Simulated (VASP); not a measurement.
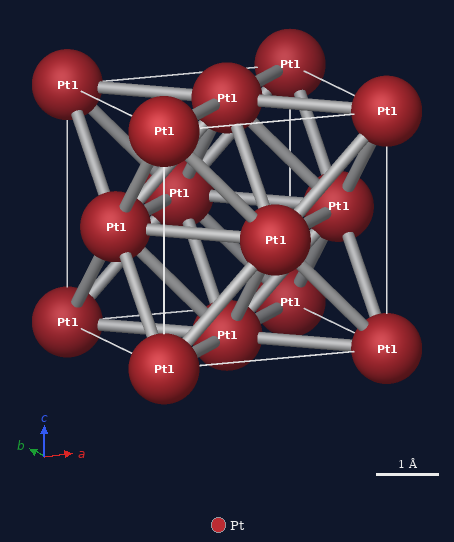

Figure 1. The structure (ball-and-stick view of the cell 4 times as large as that of the calculation, set on its symmetry axes, seen slightly off an axis; atoms are numbered from 1 in the order of the input). Near neighbours in the crystal (not all of them lie inside the picture): Pt has 12 Pt at 2.77 Å.

# Run report: Pt, core levels calculation

System: Pt (Fm-3m, 1 atom in the cell).
Method: Kohn-Sham DFT of a periodic cell, PBEsol, VASP PAW PBE potentials, recommended, no spin polarisation (VASP 6.6.1).

The structure derives from an entry of the Crystallography Open Database.

OSZICAR
```
N       E                     dE             d eps       ncg     rms          rms(c)
DAV:   1    -0.804490956023E+02   -0.80449E+02   -0.60594E+03  1536   0.110E+03
DAV:   2    -0.128354083812E+03   -0.47905E+02   -0.46193E+02  1629   0.216E+02
DAV:   3    -0.128752395026E+03   -0.39831E+00   -0.39805E+00  1925   0.188E+01
DAV:   4    -0.128754096277E+03   -0.17013E-02   -0.17012E-02  1778   0.130E+00
DAV:   5    -0.128754116876E+03   -0.20600E-04   -0.20600E-04  1819   0.123E-01    0.490E+01
DAV:   6    -0.127469682066E+03    0.12844E+01   -0.32192E+00  1574   0.181E+01    0.150E+01
DAV:   7    -0.127367004086E+03    0.10268E+00   -0.51778E-01  1640   0.725E+00    0.218E+00
DAV:   8    -0.127366138851E+03    0.86523E-03   -0.56452E-03  1558   0.842E-01    0.118E+00
DAV:   9    -0.127366192730E+03   -0.53879E-04   -0.13989E-04  1603   0.129E-01    0.398E-02
DAV:  10    -0.127366200992E+03   -0.82617E-05   -0.19030E-06  1801   0.131E-02    0.125E-02
DAV:  11    -0.127366201581E+03   -0.58938E-06   -0.43372E-07   922   0.681E-03
   1 F= -.12736620E+03 E0= -.12736604E+03  d E =-.475697E-03
```

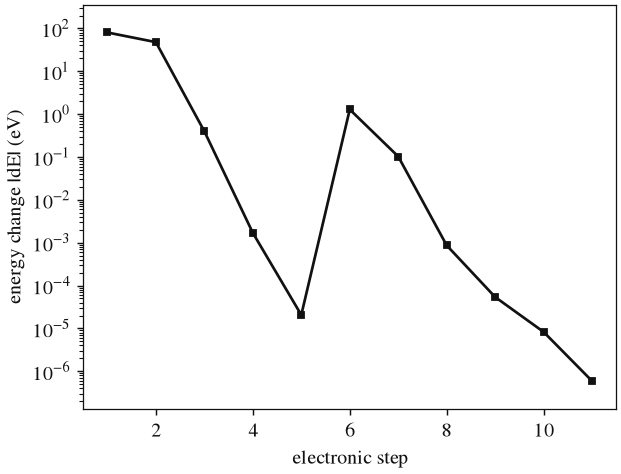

Figure 2. Convergence of the self-consistent field: energy change |dE| against the electronic step. It takes 11 electronic steps. The density is held fixed in the first few steps, and dE rises again when its update begins.

Parts of OUTCAR
```
SYSTEM = Pt
   PREC = Accurate
   ENCUT = 520
   EDIFF = 1E-6
   ISMEAR = 1
   LREAL = .False.
   LASPH = .True.
   NELM = 60
   ISIF = 2
   GGA = PS
   NELECT = 11.0

 ion  position               nearest neighbor table
   1  0.000  0.000  0.000-

  LATTYP: Found a face centered cubic cell.
 ALAT       =     3.9218000000

  Lattice vectors:

 A1 = (   0.0000000000,   1.9609000000,   1.9609000000)
 A2 = (   1.9609000000,   0.0000000000,   1.9609000000)
 A3 = (   1.9609000000,   1.9609000000,   0.0000000000)

Analysis of symmetry for initial positions (statically):
=====================================================================
 Subroutine PRICEL returns:
 Original cell was already a primitive cell.

 Routine SETGRP: Setting up the symmetry group for a
 face centered cubic supercell.

 Subroutine GETGRP returns: Found 48 space group operations
 (whereof 48 operations were pure point group operations)
 out of a pool of 48 trial point group operations.

The static configuration has the point symmetry O_h .

Analysis of symmetry for dynamics (positions and initial velocities):
=====================================================================
 Subroutine PRICEL returns:
 Original cell was already a primitive cell.

 Routine SETGRP: Setting up the symmetry group for a
 face centered cubic supercell.

 Subroutine GETGRP returns: Found 48 space group operations
 (whereof 48 operations were pure point group operations)
 out of a pool of 48 trial point group operations.

The dynamic configuration has the point symmetry O_h .

 Subroutine INISYM returns: Found 48 space group operations
 (whereof 48 operations are pure point group operations),
 and found     1 'primitive' translations

----------------------------------------------------------------------------------------

                                     Primitive cell

  volume of cell :      15.0798

  direct lattice vectors                    reciprocal lattice vectors
     0.000000000  1.960900000  1.960900000    -0.254984956  0.254984956  0.254984956
     1.960900000  0.000000000  1.960900000     0.254984956 -0.254984956  0.254984956
     1.960900000  1.960900000  0.000000000     0.254984956  0.254984956 -0.254984956

  length of vectors
     2.773131374  2.773131374  2.773131374     0.441646899  0.441646899  0.441646899

  position of ions in fractional coordinates (direct lattice)
     0.000000000  0.000000000  0.000000000

  ion indices of the primitive-cell ions
   primitive index   ion index
                 1           1

----------------------------------------------------------------------------------------

 KPOINTS: Automatic mesh

Automatic generation of k-mesh.
 Grid dimensions read from file:
 generate k-points for:   13   13   13

 Generating k-lattice:

  Cartesian coordinates                     Fractional coordinates (reciprocal lattice)
    -0.019614227  0.019614227  0.019614227     0.076923077  0.000000000  0.000000000
     0.019614227 -0.019614227  0.019614227     0.000000000  0.076923077  0.000000000
     0.019614227  0.019614227 -0.019614227     0.000000000  0.000000000  0.076923077

  Length of vectors
     0.033972838  0.033972838  0.033972838

  Shift w.r.t. Gamma in fractional coordinates (k-lattice)
     0.000000000  0.000000000  0.000000000

 Subroutine IBZKPT returns following result:
 ===========================================

 Found     84 irreducible k-points:

 Following reciprocal coordinates:
            Coordinates               Weight
  0.000000  0.000000  0.000000      1.000000
  0.076923  0.000000  0.000000      8.000000
  0.153846  0.000000  0.000000      8.000000
  0.230769  0.000000  0.000000      8.000000
  0.307692  0.000000  0.000000      8.000000
  0.384615  0.000000  0.000000      8.000000
  0.461538  0.000000  0.000000      8.000000
  0.076923  0.076923  0.000000      6.000000
  0.153846  0.076923  0.000000     24.000000
  0.230769  0.076923  0.000000     24.000000
  0.307692  0.076923  0.000000     24.000000
  0.384615  0.076923  0.000000     24.000000
  0.461538  0.076923  0.000000     24.000000
 -0.461538  0.076923  0.000000     24.000000
 -0.384615  0.076923  0.000000     24.000000
 -0.307692  0.076923  0.000000     24.000000
 -0.230769  0.076923  0.000000     24.000000
 -0.153846  0.076923  0.000000     24.000000
 -0.076923  0.076923  0.000000     12.000000
  0.153846  0.153846  0.000000      6.000000
  0.230769  0.153846  0.000000     24.000000
  0.307692  0.153846  0.000000     24.000000
  0.384615  0.153846  0.000000     24.000000
  0.461538  0.153846  0.000000     24.000000
 [... further k-points ...]
   k-points           NKPTS =     84   k-points in BZ     NKDIM =     84   number of bands    NBANDS=      9
   number of dos      NEDOS =    301   number of ions     NIONS =      1
   total plane-waves  NPLWV =  13824
   dimension x,y,z NGX =    24 NGY =   24 NGZ =   24
   dimension x,y,z NGXF=    48 NGYF=   48 NGZF=   48
   ions per type =               1
   NGX,Y,Z   is equivalent  to a cutoff of  14.39, 14.39, 14.39 a.u.
   NGXF,Y,Z  is equivalent  to a cutoff of  28.78, 28.78, 28.78 a.u.
 SYSTEM =  Pt
   PREC   = accura    normal or accurate (medium, high low for compatibility)
   ISTART =      0    job   : 0-new  1-cont  2-samecut
   ICHARG =      2    charge: 1-file 2-atom 10-const
   ISPIN  =      1    spin polarized calculation?
   LNONCOLLINEAR =      F non collinear calculations
   LSORBIT =      F    spin-orbit coupling
   LASPH  =      T    aspherical Exc in radial PAW
   ENCUT  =  520.0 eV  38.22 Ry    6.18 a.u.   5.16  5.16  5.16*2*pi/ulx,y,z
   NELM   =     60;   NELMIN=  2; NELMDL= -5     # of ELM steps
   EDIFF  = 0.1E-05   stopping-criterion for ELM
   LREAL  =      F    real-space projection
   EDIFFG = 0.1E-04   stopping-criterion for IOM
   NSW    =      0    number of steps for IOM
   IBRION =     -1    ionic relax: 0-MD 1-quasi-New 2-CG
   NFREE  =      0    steps in history (QN), initial steepest desc. (CG)
   ISIF   =      2    stress and relaxation
   ISYM   =      2    0-nonsym 1-usesym 2-fastsym
   POTIM  = 0.5000    time-step for ionic-motion
   TEBEG  =    0.0;   TEEND  =   0.0 temperature during run
   PSTRESS=    0.0 pullay stress
   NELECT =      11.0000    total number of electrons
   NUPDOWN=      -1.0000    fix difference up-down
   EMIN   =  10.00;   EMAX   =-10.00  energy-range for DOS
   EFERMI =   0.00;   METHOD = LEGACY
   ISMEAR =     1;   SIGMA  =   0.10  broadening in eV -4-tet -1-fermi 0-gaus
   EFERMI_NEDOS =   21; number of points for ismear=-14 and -15
   IALGO  =     38    algorithm
   IMIX   =      4    mixing-type and parameters
     AMIX     =   0.40;   BMIX     =  1.00
     AMIX_MAG =   1.60;   BMIX_MAG =  1.00
  volume/ion in A,a.u.               =      15.08       101.76
  Fermi-wavevector in a.u.,A,eV,Ry     =   1.473693  2.784875 29.548729  2.171770
  Thomas-Fermi vector in A             =   2.588555
   LORBIT       =      0    0 simple, 1 ext, 2 COOP (PROOUT), +10 PAW based schemes
   GGA     = PS    functional components
   LHFCALC =     F    Hartree Fock is set to
   AEXX    =    0.0000 exact exchange contribution
   IVDW    =     0    specifies the selected vdW correction
   LEPSILON=     F    determine dielectric tensor
   LRPA    =     F    only Hartree local field effects (RPA)
 non-spin polarized calculation
 Methfessel and Paxton  Order N= 1 SIGMA  =   0.10
  energy-cutoff  :      520.00
  volume of cell :       15.08
 maximum number of plane-waves:       416
 NGX is ok and might be reduce to    24
   NGX = 11   NGY = 11   NGZ = 11

 number of electron      11.0000000 magnetization

 Free energy of the ion-electron system (eV)
  ---------------------------------------------------
  ext. energy  EPLUGINS =         0.00000000
  ---------------------------------------------------
  free energy    TOTEN  =      -127.36620158 eV

  energy without entropy =     -127.36572588  energy(sigma->0) =     -127.36604302

 the core state eigenenergies are
   1-  1s -78420.0787  2s -13790.0427  2p -11950.2546  3s  -3253.4180  3p  -2717.8268
       3d  -2138.4759  4s   -704.7357  4p   -527.9235  4d   -313.8797  4f    -76.0204
       5s    -94.0688  5p    -46.2581

 E-fermi :  11.1544     XC(G=0): -13.6358     alpha+bet :-18.2092

 val. band max:       11.1366838474   @ k =   0.4615   0.3846   0.0000
 cond. band min:      11.1752975889   @ k =   0.4615   0.3077   0.0000
 fundamental gap:      0.0386137415
 Fermi energy:        11.1543693655

 k-point     1 :       0.0000    0.0000    0.0000
  band No.  band energies     occupation
      1       0.1881      2.00000
      2       5.4455      2.00000
      3       5.4455      2.00000
      4       5.4455      2.00000
      5       7.2587      2.00000
      6       7.2587      2.00000
      7      25.7293      0.00000
      8      30.4158      0.00000
      9      30.4158      0.00000

 k-point     2 :       0.0769    0.0000    0.0000
  band No.  band energies     occupation
      1       0.4181      2.00000
      2       5.3673      2.00000
      3       5.5279      2.00000
      4       5.5279      2.00000
      5       7.2204      2.00000
      6       7.2204      2.00000
      7      26.0334      0.00000
      8      29.1505      0.00000
      9      30.7319      0.00000

 k-point     3 :       0.1538    0.0000    0.0000
  band No.  band energies     occupation
      1       1.0597      2.00000
      2       5.2130      2.00000
      3       5.7080      2.00000
      4       5.7080      2.00000
      5       7.1819      2.00000
      6       7.1819      2.00000
      7      26.4727      0.00000
      8      27.0627      0.00000
      9      31.6059      0.00000

 k-point     4 :       0.2308    0.0000    0.0000
  band No.  band energies     occupation
      1       1.9033      2.00000
      2       5.2608      2.00000
      3       5.7878      2.00000
      4       5.7878      2.00000
      5       7.3533      2.00000
      6       7.3533      2.00000
      7      23.9789      0.00000
      8      27.1659      0.00000
      9      32.6575      0.00000

 k-point     5 :       0.3077    0.0000    0.0000
  band No.  band energies     occupation
      1       2.4782      2.00000
      2       5.6778      2.00000
      3       5.6778      2.00000
      4       6.0270      2.00000
      5       7.8038      2.00000
      6       7.8038      2.00000
      7      20.9408      0.00000
      8      26.5200      0.00000
      9      32.1088      0.00000

 [... the levels of 18 k-points are left out ...]

 k-point    24 :       0.4615    0.1538    0.0000
  band No.  band energies     occupation
      1       3.1705      2.00000
      2       5.0675      2.00000
      3       6.0472      2.00000
      4       6.1074      2.00000
      5       8.7409      2.00000
      6      10.6913      2.00000
      7      17.0927      0.00000
      8      25.9305      0.00000
      9      27.6667      0.00000

------------------------ aborting loop because EDIFF is reached ----------------------------------------

  FORCE on cell =-STRESS in cart. coord.  units (eV):
  Direction    XX          YY          ZZ          XY          YZ          ZX
  --------------------------------------------------------------------------------------
  -------------------------------------------------------------------------------------
  Total        2.5508081      2.5508081      2.5508081      0.0000000      0.0000000     -0.0000000
  in kB      271.0141961    271.0141961    271.0141961      0.0000000      0.0000000     -0.0000000
  external PRESSURE =     271.0141961 kB  Pullay stress =       0.0000000 kB

 VOLUME and BASIS-vectors are now :
 -----------------------------------------------------------------------------
  energy-cutoff  :      520.00
  volume of cell :       15.08
      direct lattice vectors                 reciprocal lattice vectors
     0.000000000  1.960900000  1.960900000    -0.254984956  0.254984956  0.254984956
     1.960900000  0.000000000  1.960900000     0.254984956 -0.254984956  0.254984956
     1.960900000  1.960900000  0.000000000     0.254984956  0.254984956 -0.254984956

 POSITION                                       TOTAL-FORCE (eV/Angst)
 -----------------------------------------------------------------------------------
      0.00000      0.00000      0.00000         0.000000      0.000000      0.000000
 -----------------------------------------------------------------------------------
    total drift:                               -0.000000      0.000000      0.000000

  FREE ENERGIE OF THE ION-ELECTRON SYSTEM (eV)
  ---------------------------------------------------
  free  energy   TOTEN  =      -127.3662015814 eV

  energy  without entropy=     -127.3657258843  energy(sigma->0) =     -127.36604302
```

CONTCAR
```
Pt
   1.00000000000000
     0.0000000000000000    1.9609000000000001    1.9609000000000001
     1.9609000000000001    0.0000000000000000    1.9609000000000001
     1.9609000000000001    1.9609000000000001    0.0000000000000000
  Pt
     1
Direct
     0.0000000000000000    0.0000000000000000    0.0000000000000000

  0.00000000E+00  0.00000000E+00  0.00000000E+00
```

The run was set up as follows.

INCAR
```
SYSTEM = Pt
PREC = Accurate
ENCUT = 520
EDIFF = 1E-6
ISMEAR = 1
SIGMA = 0.1
LREAL = .False.
LASPH = .True.
NELM = 60
ALGO = Normal
ISIF = 2
LWAVE = .False.
LCHARG = .False.
GGA = PS
ICORELEVEL = 2
CLNT = 1
CLN = 4
CLL = 3
CLZ = 1
NELECT = 11.0
```

KPOINTS
```
Automatic mesh
0
Gamma
  13 13 13
  0 0 0
```

POSCAR
```
Pt
1.0
    0.0000000000      1.9609000000      1.9609000000
    1.9609000000      0.0000000000      1.9609000000
    1.9609000000      1.9609000000      0.0000000000
Pt
1
Direct
    0.0000000000      0.0000000000      0.0000000000
```

Launched with:
```bash
cat potpaw_PBE.64/Pt/POTCAR > POTCAR
mpirun -np 1 vasp_std > vasp.out
```

Summary

- outcome: converged
- space group (tolerance 0.01 Å): Fm-3m (225)
- electrons treated: 11
- free energy: −127.3662 eV
- Fermi energy of the self-consistent step: 11.154 eV
- gap on the k-point mesh: none (metallic)
- pressure: 27.10 GPa
- largest force (length of the vector): under 0.001 eV/Å
- hardware: 1 thread of AMD EPYC (Zen 3), 64 GiB of memory available, shared host
- wall time: 18 s
- peak memory: 0.11 GiB

Remarks

Spin–orbit coupling is left out, which matters for Pt. The cell is under a pressure of 27 GPa at this level, so it is not at its volume of zero pressure.
